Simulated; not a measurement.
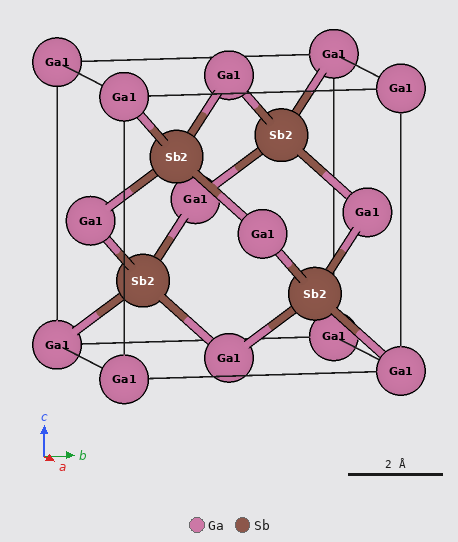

The structure (ball-and-stick view of the cell 4 times as large as that of the calculation, set on its symmetry axes, seen slightly off an axis; atoms are numbered from 1 in the order of the input). Near neighbours in the crystal (not all of them lie inside the picture): Ga has 4 Sb at 2.65 Å; Sb has 4 Ga at 2.65 Å.

Run report: GaSb, band-structure calculation

The run: band-structure calculation of GaSb (2 atoms in the cell). Method and program: DFT, PBE, PAW with the program's default frozen-core files, scalar-relativistic, no spin polarisation.

The structure derives from an entry of the Crystallography Open Database. It belongs to a series of runs on one base structure; here: PAW files in place of LAPW. Figures and captions count atoms from 1; the log counts them from 0 in places.

The input:
```yaml
crystal:
  lattice:
    - [0.0, 3.059, 3.059]
    - [3.059, 0.0, 3.059]
    - [3.059, 3.059, 0.0]
  atoms:
    - { symbol: Ga, position: [0.0, 0.0, 0.0] }
    - { symbol: Sb, position: [0.75, 0.75, 0.75] }
kpoints:
  mp_grid: { grid: [12, 12, 12] }
  band_path:
    path:
      - [0.0, 0.0, 0.0]
      - [-0.5, -0.5, 0.0]
      - [-0.375, -0.375, 0.25]
      - [-0.375, 0.0, 0.375]
      - [0.0, 0.0, 0.0]
      - [0.0, 0.0, 0.5]
      - [-0.5, -0.25, 0.25]
      - [-0.5, -0.5, 0.0]
    npoints: 14
scf:
  occupations: { method: fermi_dirac, width: 0.08 }
hamiltonian:
  xc: pbe
  pseudopotentials: { kind: paw }
output:
  forces: true
  stress: true
  eigenvalues: true
  efg: { contact_densities: true }
  populations: true
  bader: true
  dos: { projected: true, de: 0.2, e_range: [-14, 8] }
  write_density: true
  write_potential: true
  elf: true
  volumetric_format: npy
```

Run as:
```bash
dft run input.yaml --threads 1 --pin off --max-ram 2048MiB --backend cpu --events-out ev --progress --plain --runs-dir out
```

Log:
```
Sb: output.efg is read without spin–orbit coupling, which moves field gradients at and beside such atoms by some per cent and up to a factor of two; PAW files take it under magnetization.noncollinear and magnetization.spin_orbit
Engine: dft, aarch64-unknown-linux-gnu
Pseudopotentials: kind: paw
Pseudopotential: Ga, paw, valence charge 13, recommended cutoff 420 eV (normal), Ga.paw
Pseudopotential: Sb, paw, valence charge 15, recommended cutoff 420 eV (normal), Sb.paw
Functional definition: PBE
  parameter kappa = 0.804
  parameter beta = 0.06672455060314922
  exchange = pbe_x(kappa = kappa, mu = beta*pi^2/3)
  correlation = pbe_c(beta = beta)
Crystal: 2 atoms, lattice volume = 57.249 Å³
Basis set: ecut = 420 eV, 1139 PW (Γ), exchange–correlation on 60×60×60 points (8 copies of the dense FFT grid, shifted against one another)
Bands: 18, of which v1, the nominal top of the filled ones, is band 14 counted from 1 (13 counted from 0)
Symmetry: 24 space group operations
Space group: F-43m (ITA 216), of the structure as read, at distance tolerance 3.9e-5 Å
k-points: 72 of 1728 (time reversal used)
Non-local potential: Ga, projectors of the file, l = 0: 2, l = 1: 2, l = 2: 3, l = 3: 1
Non-local potential: Sb, projectors of the file, l = 0: 2, l = 1: 2, l = 2: 2, l = 3: 2
PAW form: soft (Blöchl's): semilocal exchange-correlation on the pseudo side does not see the compensation charge
PAW one-centre angular grid: Ga, 590 points (default); XC on 64 Gauss nodes
PAW one-centre angular grid: Sb, 590 points (default); XC on 64 Gauss nodes
Initial density: superposition of atomic densities (neutral atoms: chi_scale 0, normalization atom), corrected by the library's trained network
Initial wavefunctions: pseudopotential atomic-orbital guess
Functional: x = pbe(κ = 0.804, μ = 0.2195149727645171), c = pbe(β = 0.06672455060314922)
SCF iter   1: F=—  HF=-10267.822718 eV  |F-HF|=—  |Δ(HF+E_count)|=         —  Δρ=1.41e-3  dr2=1.90e-3  ethr=1.77e-3  ⟨swp⟩=6.0  Hψ=6500  notcnv=0
preconditioner: auto → none  [insulator: Δε(μ)=0.371 eV  Ē_g=14.583 eV  σ=0.080 eV  W_gap=0.78  n_scr=14 (ndim 8)  ℏωp=20.8 eV  f_vac=0.091  D(μ)=0.03/eV (n_scr^D=0)  ε∞_Penn≈3.0]
SCF iter   2: F=—  HF=-10267.821286 eV  |F-HF|=—  |Δ(HF+E_count)|=   1.43e-3  Δρ=6.89e-4  dr2=2.88e-4  ethr=6.78e-6  ⟨swp⟩=2.0  Hψ=2527  notcnv=0
SCF iter   3: F=—  HF=-10267.821292 eV  |F-HF|=—  |Δ(HF+E_count)|=   5.61e-6  Δρ=2.90e-4  dr2=4.83e-5  ethr=1.03e-6  ⟨swp⟩=2.0  Hψ=1945  notcnv=0
SCF iter   4: F=—  HF=-10267.821314 eV  |F-HF|=—  |Δ(HF+E_count)|=   2.18e-5  Δρ=9.11e-5  dr2=3.48e-6  ethr=1.73e-7  ⟨swp⟩=2.0  Hψ=1945  notcnv=0
SCF iter   5: F=—  HF=-10267.821321 eV  |F-HF|=—  |Δ(HF+E_count)|=   7.31e-6  Δρ=5.16e-5  dr2=9.92e-7  ethr=1.24e-8  ⟨swp⟩=2.0  Hψ=2312  notcnv=0
SCF iter   6: F=-10267.821321 eV  HF=-10267.821321 eV  |F-HF|=2.50e-8  |Δ(HF+E_count)|=   3.41e-7  Δρ=1.75e-5  dr2=7.93e-8  ethr=3.57e-10  ⟨swp⟩=7.6  Hψ=9458  notcnv=0
SCF 1 converged in 6 iterations: F = -10267.821321 eV  dr2 = 7.93e-8
  greatest PAW one-centre occupation: 0.995 electrons in one spin orbital (limit 2), on the Sb atom at site 1 (counted from 0), in its partial waves of l = 2
```

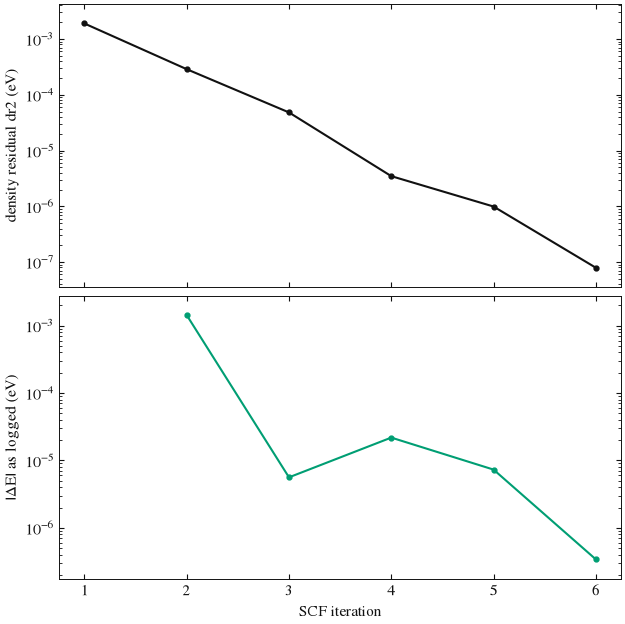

Convergence of the self-consistent field: density residual dr2 and size of the energy change against the SCF iteration. The residual falls at every step.

```
NSCF: frozen V_eff on 99 k-points
SCF converged after 6 iterations
Free energy (F): -10267.821321 eV
Harris-Foulkes:  -10267.821321 eV  (|F-HF|=2.50e-8)
Internal energy: -10267.820612 eV  (E = F + TS)
E sigma→0 (E₀):  -10267.820966 eV
Entropy (-TS):   -0.000709 eV (-0.355 meV/atom)
Fermi energy:    7.866801 eV
--- Per-component energies (eV) ---
  E_band       = -260.967380
  E_kinetic    = 323.149409
  E_local      = -3913.649762  (includes V_loc(G=0)·N_el)
  E_nonlocal   = 787.130556
  E_hartree    = 1801.613647
  E_xc         = -207.437620
  E_vxc        = -154.118740  (∫ρ·V_xc dr)
  E_paw        = -6564.707609  (= ΣΔE_a)
  E_vpaw       = -906.723883  (= ΣTr[D̂ρ^β])
  E_aug_tail   = -0.000096  (compensation charges beyond the density's cutoff)
  E_ewald      = -2493.919138
  E_smearing   = -0.000709  (= −TS)
  E_closure    = -0.000000  (closes the sum)
  Σ components = -10267.821321   (vs F -10267.821321, Δ=0.00e0)
--- Forces (eV/Å), atoms counted from 1 ---
  atom   1  Ga    -0.00000000     0.00000000     0.00000000
  atom   2  Sb     0.00000000    -0.00000000     0.00000000
  max |Σ_I F_I| component: 3.01e-17 eV/Å
--- Stress (GPa, compression-positive) ---
        2.334780      -0.000000       0.000000
       -0.000000       2.334780       0.000000
       -0.000000       0.000000       2.334780
  P = ⅓ Tr σ = 2.3348 GPa (23.348 kbar)
--- PAW observables at the nuclei: V_zz in 10²¹ V/m², potentials from the cell's mean, atoms counted from 1 ---
  atom   1  Ga V_zz =    +0.000000   η = 0.0000   by run symmetry: forbidden
            electrostatic potential = -4130.922157 V   contact ρ = 187423.972567 e/Å³
  atom   2  Sb V_zz =    -0.000000   η = 0.0000   by run symmetry: forbidden
            electrostatic potential = -8407.443902 V   contact ρ = 1350066.304025 e/Å³
--- Band table (eV; the first three rows and the last of 72) ---
  k-point 0: bands = ["-21.0550", "-21.0550", "-21.0550", "-21.0356", "-21.0356", "-7.2887", "-7.2887", "-7.2887", "-7.2393", "-7.2393", "-3.7699", "7.7073", "7.7073", "7.7073", "7.7416", "10.4960", "10.4960", "10.4960"]
  k-point 1: bands = ["-21.0549", "-21.0548", "-21.0548", "-21.0355", "-21.0355", "-7.2907", "-7.2878", "-7.2878", "-7.2394", "-7.2394", "-3.6983", "6.4018", "7.5844", "7.5844", "8.6066", "10.6654", "10.6654", "10.7540"]
  k-point 2: bands = ["-21.0548", "-21.0542", "-21.0542", "-21.0354", "-21.0354", "-7.2961", "-7.2855", "-7.2855", "-7.2397", "-7.2397", "-3.4879", "5.0065", "7.3063", "7.3063", "8.7229", "11.0378", "11.0378", "11.6676"]
  k-point 71: bands = ["-21.0543", "-21.0527", "-21.0490", "-21.0361", "-21.0336", "-7.3289", "-7.2702", "-7.2655", "-7.2452", "-7.2401", "-1.2785", "1.0438", "4.3660", "4.5876", "11.3963", "12.0433", "12.1280", "12.4806"]
--- Löwdin populations: 2 sites ---
  site symbol       q [e]
     0     Ga     13.3033
     1     Sb     14.6551
  spilling = 0.001487 (of n_electrons = 28.000000)
--- Bader charges: 2 sites ---
  site symbol  charge [e]  shift [e]
     0     Ga      0.3198     0.0006
     1     Sb     -0.3198     0.0006
  estimated error of the sums over rays = 5.1e-4 e
```

File bader_charges.tsv:
```
# site	symbol	x_ang	y_ang	z_ang	partial_charge_e	electrons	volume_ang3	relative_density_drop	shared_charge_e	partial_wave_shift_e
# quadrature_error_electrons = 5.1e-4
0	Ga	0.0000	0.0000	0.0000	0.31980	30.68020	21.19	-	0.31980	0.00064
1	Sb	4.5885	4.5885	4.5885	-0.31980	51.31980	36.06	-	-0.31980	0.00064
```

File dos.tsv:
```
# E-E_F[eV]	g_bin_mean(E)[states/eV]	N(E)
# format = dft-dos/2
# fermi_ev = 7.866801
# fermi_mp_grid = 12 12 12
# fermi_mp_shift = 0 0 0
# g_bin_mean(E): the states in a bin one row spacing wide, centred on E, divided by that spacing. States that the method places at a single energy (under output.dos.method: tetrahedron, those of a tetrahedron whose four corners have one energy) are counted whole in the row whose bin holds that energy (on the edge of two bins, in the lower row). The sum of g_bin_mean over a run of rows, times the row spacing, is the number of states from half a spacing under the first of them to half a spacing over the last (a plain sum, not the trapezoid rule).
-14.000000	0.000000e0	2.000000e1
-13.800000	0.000000e0	2.000000e1
-13.600000	0.000000e0	2.000000e1
-13.400000	0.000000e0	2.000000e1
-13.200000	0.000000e0	2.000000e1
-13.000000	0.000000e0	2.000000e1
-12.800000	0.000000e0	2.000000e1
-12.600000	0.000000e0	2.000000e1
-12.400000	0.000000e0	2.000000e1
-12.200000	0.000000e0	2.000000e1
-12.000000	0.000000e0	2.000000e1
-11.800000	0.000000e0	2.000000e1
-11.600000	6.250001e-2	2.000047e1
-11.400000	2.324179e-1	2.003303e1
-11.200000	3.387132e-1	2.009043e1
-11.000000	4.279583e-1	2.016713e1
-10.800000	5.208746e-1	2.026217e1
-10.600000	6.205680e-1	2.037579e1
-10.400000	7.459406e-1	2.051153e1
-10.200000	9.298389e-1	2.067695e1
-10.000000	1.320718e0	2.089903e1
-9.800000	1.339529e0	2.117408e1
-9.600000	1.292165e0	2.143829e1
-9.400000	1.317965e0	2.169600e1
-9.200000	8.508109e-1	2.198397e1
-9.000000	0.000000e0	2.200000e1
-8.800000	0.000000e0	2.200000e1
-8.600000	0.000000e0	2.200000e1
-8.400000	0.000000e0	2.200000e1
-8.200000	0.000000e0	2.200000e1
-8.000000	0.000000e0	2.200000e1
-7.800000	0.000000e0	2.200000e1
-7.600000	0.000000e0	2.200000e1
-7.400000	0.000000e0	2.200000e1
-7.200000	0.000000e0	2.200000e1
-7.000000	1.393368e-2	2.200000e1
-6.800000	9.251212e-1	2.206230e1
-6.600000	1.354946e0	2.231678e1
-6.400000	1.904631e0	2.268609e1
-6.200000	1.022404e0	2.295163e1
-6.000000	7.601441e-1	2.312481e1
-5.800000	5.936252e-1	2.325950e1
-5.600000	4.900504e-1	2.336569e1
-5.400000	4.235956e-1	2.345695e1
-5.200000	3.576559e-1	2.353503e1
-5.000000	3.018300e-1	2.360023e1
-4.800000	2.699727e-1	2.365739e1
-4.600000	2.382964e-1	2.370819e1
-4.400000	2.032122e-1	2.375261e1
-4.200000	1.727754e-1	2.378962e1
-4.000000	1.560856e-1	2.382245e1
-3.800000	4.521111e-1	2.385530e1
-3.600000	1.537176e0	2.407893e1
-3.400000	1.357180e0	2.437415e1
-3.200000	1.188058e0	2.462691e1
-3.000000	1.279065e0	2.486419e1
-2.800000	1.583674e0	2.514395e1
-2.600000	1.784233e0	2.550094e1
-2.400000	1.699584e0	2.584540e1
-2.200000	1.610293e0	2.617749e1
-2.000000	1.566119e0	2.649332e1
-1.800000	1.494858e0	2.680122e1
-1.600000	1.439201e0	2.709322e1
-1.400000	1.347019e0	2.737461e1
-1.200000	9.059808e-1	2.760487e1
-1.000000	6.268697e-1	2.775454e1
-0.800000	4.509482e-1	2.786074e1
-0.600000	2.971586e-1	2.793555e1
-0.400000	1.640541e-1	2.797999e1
-0.200000	2.813949e-2	2.799988e1
0.000000	2.781871e-4	2.800001e1
0.200000	1.947767e-3	2.800017e1
0.400000	3.073638e-2	2.800214e1
0.600000	1.025345e-1	2.801467e1
0.800000	2.924219e-1	2.804716e1
1.000000	6.614769e-1	2.814265e1
1.200000	1.032784e0	2.831075e1
1.400000	1.516494e0	2.856139e1
1.600000	2.206029e0	2.894088e1
1.800000	1.889249e0	2.938105e1
2.000000	1.174658e0	2.967733e1
2.200000	8.292600e-1	2.986987e1
2.400000	7.723764e-1	3.001809e1
2.600000	1.143866e0	3.021459e1
2.800000	1.090444e0	3.044554e1
3.000000	1.010837e0	3.064959e1
3.200000	1.070797e0	3.085178e1
3.400000	2.074674e0	3.114251e1
3.600000	1.929689e0	3.161881e1
3.800000	1.394296e0	3.190727e1
4.000000	1.270734e0	3.217607e1
4.200000	1.189768e0	3.241438e1
4.400000	1.880534e0	3.270572e1
4.600000	1.707160e0	3.309945e1
4.800000	1.399627e0	3.339769e1
5.000000	1.383668e0	3.367519e1
5.200000	1.286844e0	3.394891e1
5.400000	8.657331e-1	3.415705e1
5.600000	9.381728e-1	3.432852e1
5.800000	1.494036e0	3.456580e1
6.000000	1.546875e0	3.489273e1
6.200000	1.205560e0	3.516132e1
6.400000	9.740044e-1	3.538094e1
6.600000	7.966917e-1	3.555604e1
6.800000	4.904273e-1	3.568850e1
7.000000	3.430751e-1	3.576768e1
7.200000	2.698059e-1	3.582790e1
7.400000	2.320984e-1	3.587751e1
7.600000	1.939059e-1	3.592031e1
7.800000	1.582467e-1	3.595517e1
8.000000	1.023539e-1	3.598320e1
```

File populations.tsv:
```
# site	symbol	l	j	q
# orbitals = lowdin
# n_electrons = 28.000000
# spilling = 0.001487
0	Ga	0_4S	-	1.231430
0	Ga	1_4P	-	2.082169
0	Ga	2_3D	-	9.989702
1	Sb	0_5S	-	1.423039
1	Sb	1_5P	-	3.240034
1	Sb	2_4D	-	9.991985
```

File rho_z.tsv:
```
# z_ang	rho[e/angstrom^3]
# format = dft-planar-average/11
# lattice	0.000000000	3.059000000	3.059000000
# lattice	3.059000000	0.000000000	3.059000000
# lattice	3.059000000	3.059000000	0.000000000
# sites	2
# site	31	0.000000000	0.000000000	0.000000000
# site	51	4.588500000	4.588500000	4.588500000
0.000000	1.211326e0
0.144203	1.050352e0
0.288405	7.373848e-1
0.432608	4.510273e-1
0.576811	2.721218e-1
0.721013	1.801326e-1
0.865216	1.332966e-1
1.009419	1.067882e-1
1.153621	9.127337e-2
1.297824	8.302940e-2
1.442026	8.004345e-2
1.586229	8.148720e-2
1.730432	8.697054e-2
1.874634	9.699034e-2
2.018837	1.124428e-1
2.163040	1.351875e-1
2.307242	1.701204e-1
2.451445	2.271767e-1
2.595648	3.217941e-1
2.739850	4.663949e-1
2.884053	6.534188e-1
3.028256	8.428951e-1
3.172458	9.725104e-1
3.316661	9.947268e-1
3.460863	9.120734e-1
3.605066	7.813871e-1
3.749269	6.892718e-1
3.893471	7.170842e-1
4.037674	8.923153e-1
4.181877	1.121704e0
```

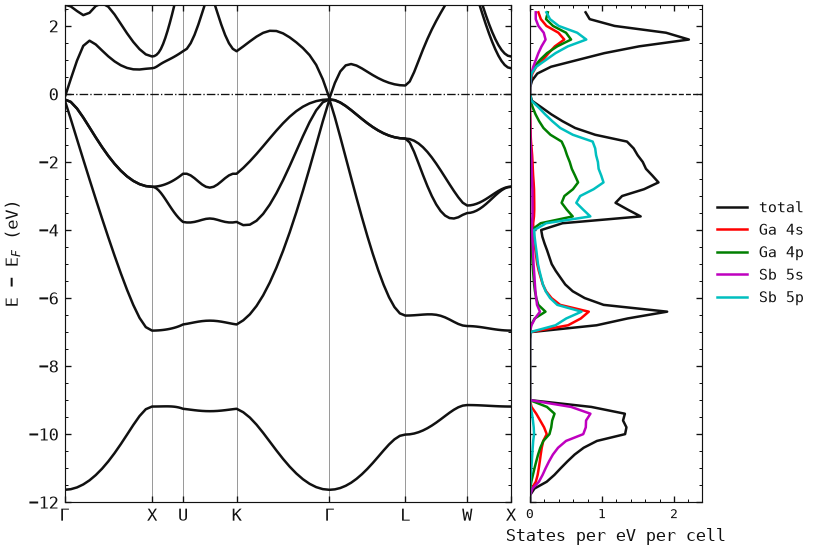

Band structure along Γ–X–U–K–Γ–L–W–X and density of states (projected on Löwdin-orthogonalised atomic shells), with energies from the Fermi level.

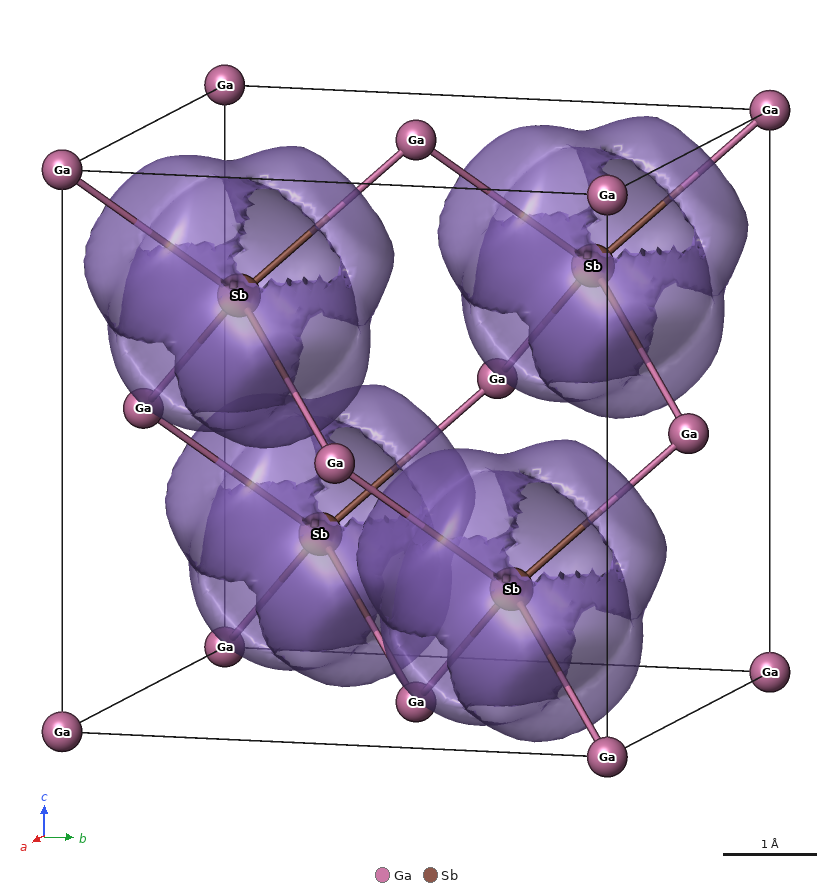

Isosurface of the electron localisation function at 0.5 (purple), seen slightly off an axis. Only the valence region is drawn (cores and ρ < 0.01 e/Å³ removed). Sticks mark near contacts. The outline is the cell set on symmetry axes. Profiles from the grid: Ga–Sb (2.65 Å): the ELF peaks at about 0.70 between the atoms. The fields are those of the smooth PAW valence density.

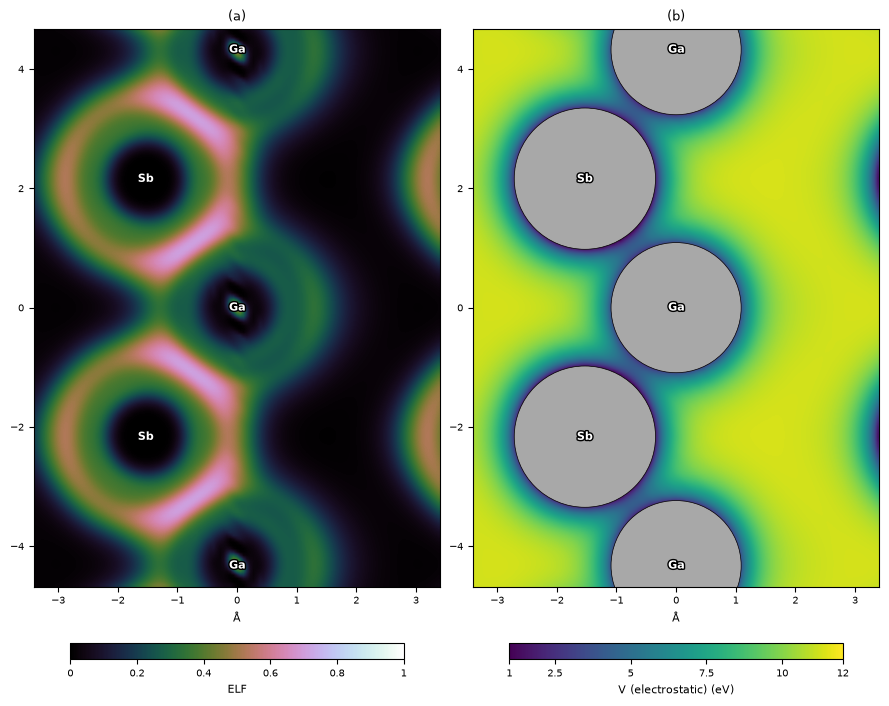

(a) electron localisation function; (b) electrostatic potential (local pseudopotential plus Hartree) felt by an electron on the (011) plane of the conventional cell. Grey discs, where drawn, cover atomic cores. The plane passes through Ga and Sb nuclei. Ga–Sb (2.65 Å): the ELF peaks at about 0.70 between the atoms. The strong features right at Ga lie inside the PAW spheres (semicore, d or f shells) and say nothing about bonding. Outside the cores the potential energy rises away from the atoms and is highest about 2.6 Å from the nearest atoms; outside the discs it spans about 10 eV, and its zero is arbitrary.

Key numbers:

| quantity | value |
| --- | --- |
| outcome | converged |
| space group (tolerance 0.01 Å) | F-43m (216) |
| electrons treated | 28 |
| free energy | −10267.8213 eV |
| Fermi energy | 7.867 eV |
| pressure | 2.33 GPa |
| field gradient V_zz (10²¹ V/m²) | zero at all sites |
| largest force (length of the vector) | under 0.001 eV/Å |
| hardware | 1 thread of Arm Neoverse V2, 24 GiB of memory available, shared host |
| wall time | 26 s |
| peak memory | 0.43 GiB |

Warnings of the run: the field gradients leave out spin–orbit coupling.
